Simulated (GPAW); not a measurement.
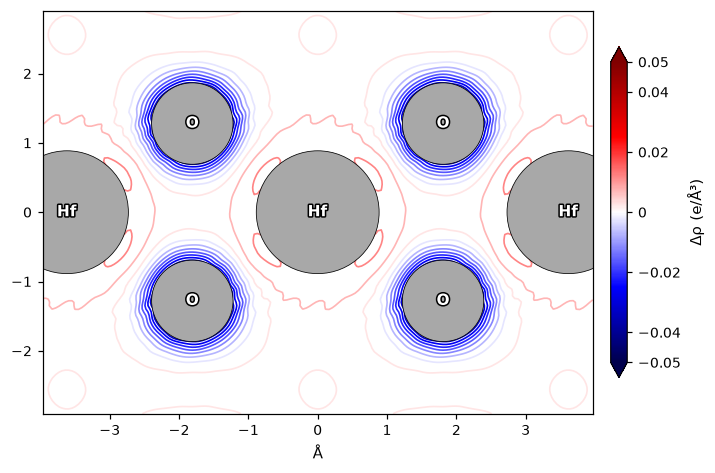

HfO₂. Difference of the valence pseudo-densities of two functionals at the same geometry, on the (011̄) plane of the calculation cell: LDA less RPBE.

Both computed with GPAW (plane waves, PAW), on the same k-point mesh. Grey discs cover the atomic cores.

```xyz
3
Lattice="0.0000 2.5575 2.5575 2.5575 0.0000 2.5575 2.5575 2.5575 0.0000" Properties=species:S:1:pos:R:3 pbc="T T T"
Hf    0.0000    0.0000    0.0000
O     3.8363    3.8363    3.8363
O     1.2788    1.2788    1.2788
```

### Where does the change of functional move the electrons?

Against RPBE, LDA gives more density around Hf (+0.008 e/Å³ on average at 1.2 Å from the nucleus), less density around O (−0.013 e/Å³ on average at 0.7 Å from the nucleus) and a change of +0.011 e/Å³ at the midpoint of Hf–O.

Wall times with 3 atoms in the input: LDA band structure, 48 s; RPBE band structure, 63 s. They ran on one thread of Arm Neoverse V2. This isn't a like-for-like benchmark. The hosts were shared with other jobs.
